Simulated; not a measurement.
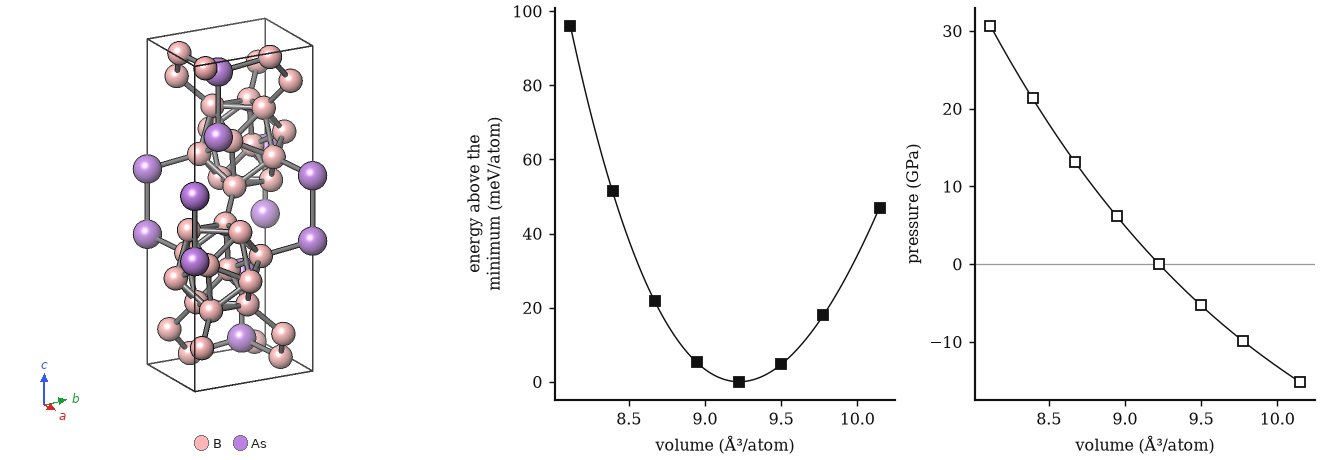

Figure. Energy above the minimum and pressure against volume for B₆As, space group R-3m (No. 166). The conventional cell is drawn beside the plot.

A third-order Birch–Murnaghan fit gives V0 = 9.22 Å³/atom, B0 = 190 GPa and B′ = 3.7. The energy above the minimum is 96.0 meV/atom at volume 8.117 Å³/atom and 47.0 meV/atom at 10.146 Å³/atom; the lowest computed point is at volume 9.224 Å³/atom (0.0 meV/atom), and no other minimum shows. The pressure falls from 30.65 GPa at volume 8.117 Å³/atom to −15.14 GPa at 10.146 Å³/atom, and changes sign near 9.22 Å³/atom.

Method: third-order Birch-Murnaghan fit to density functional energies at scaled volumes of the given relaxed cell, shape and atoms relaxed at each volume (as far as symmetry leaves them free); energies count from the fitted minimum; plane waves with PAW datasets, Γ-centred k mesh. Level: r2SCAN, no spin polarisation.

```tsv
setting	value
wave cutoff	500 eV
k mesh	6×6×6
occupations	Gaussian
smearing width	0.02 eV
```

Structure:
```yaml
crystal:
  lattice:
    - [3.06613, 1.77023, 3.96520]
    - [-3.06613, 1.77023, 3.96520]
    - [0.00000, -3.54046, 3.96520]
  atoms:
    - { symbol: B, position: [0.01510, 0.01510, 0.32494] }
    - { symbol: B, position: [0.01510, 0.32494, 0.01510] }
    - { symbol: B, position: [0.82174, 0.27275, 0.82174] }
    - { symbol: B, position: [0.82174, 0.82174, 0.27275] }
    - { symbol: B, position: [0.27275, 0.82174, 0.82174] }
    - { symbol: B, position: [0.72725, 0.17826, 0.17826] }
    - { symbol: B, position: [0.17826, 0.72725, 0.17826] }
    - { symbol: B, position: [0.17826, 0.17826, 0.72725] }
    - { symbol: B, position: [0.98490, 0.67506, 0.98490] }
    - { symbol: B, position: [0.98490, 0.98490, 0.67506] }
    - { symbol: B, position: [0.67506, 0.98490, 0.98490] }
    - { symbol: B, position: [0.32494, 0.01510, 0.01510] }
    - { symbol: As, position: [0.60035, 0.60035, 0.60035] }
    - { symbol: As, position: [0.39965, 0.39965, 0.39965] }
```

One of the inputs:
```
crystal:
  lattice:
    - [3.0684222178, 1.7715543935, 3.9649353976]
    - [-3.0684222178, 1.7715543935, 3.9649353976]
    - [0.0, -3.5431087869, 3.9649353976]
  atoms:
    - { symbol: B, position: [0.01528972, 0.01528972, 0.32487848] }
    - { symbol: B, position: [0.01528972, 0.32487848, 0.01528972] }
    - { symbol: B, position: [0.8218557, 0.27248649, 0.8218557] }
    - { symbol: B, position: [0.8218557, 0.8218557, 0.27248649] }
    - { symbol: B, position: [0.27248649, 0.8218557, 0.8218557] }
    - { symbol: B, position: [0.72751351, 0.1781443, 0.1781443] }
    - { symbol: B, position: [0.1781443, 0.72751351, 0.1781443] }
    - { symbol: B, position: [0.1781443, 0.1781443, 0.72751351] }
    - { symbol: B, position: [0.98471028, 0.67512152, 0.98471028] }
    - { symbol: B, position: [0.98471028, 0.98471028, 0.67512152] }
    - { symbol: B, position: [0.67512152, 0.98471028, 0.98471028] }
    - { symbol: B, position: [0.32487848, 0.01528972, 0.01528972] }
    - { symbol: As, position: [0.60055235, 0.60055235, 0.60055235] }
    - { symbol: As, position: [0.39944765, 0.39944765, 0.39944765] }
basis:
  ecutwfc: 500
kpoints:
  mp_grid: { grid: [6, 6, 6] }
hamiltonian:
  xc: r2scan
scf:
  occupations: { method: gaussian, width: 0.02 }
output:
  forces: true
  stress: true
  eigenvalues: true
  write_density: true
  write_potential: true
  elf: true
  volumetric_format: npy
relax:
  adjacent_minimum: "off"
  f_tol: 0.005
  max_steps: 80
  cell: { stress_tol: 0.05 }
```

Launched with:
```bash
dft run input.yaml --threads 4 --pin off --max-ram 10240MiB --backend cpu --events-out ev --progress --plain --runs-dir out
```

Wall time of the runs with 14 atoms in the input, where recorded: r2SCAN cell relaxation, 23 s; r2SCAN fixed-volume relaxation (7 runs), 22 to 27 s each. They ran on 4 threads of virtual AMD Turin (Zen 5). This isn't a like-for-like benchmark. The hosts were shared, and the program was a development build.
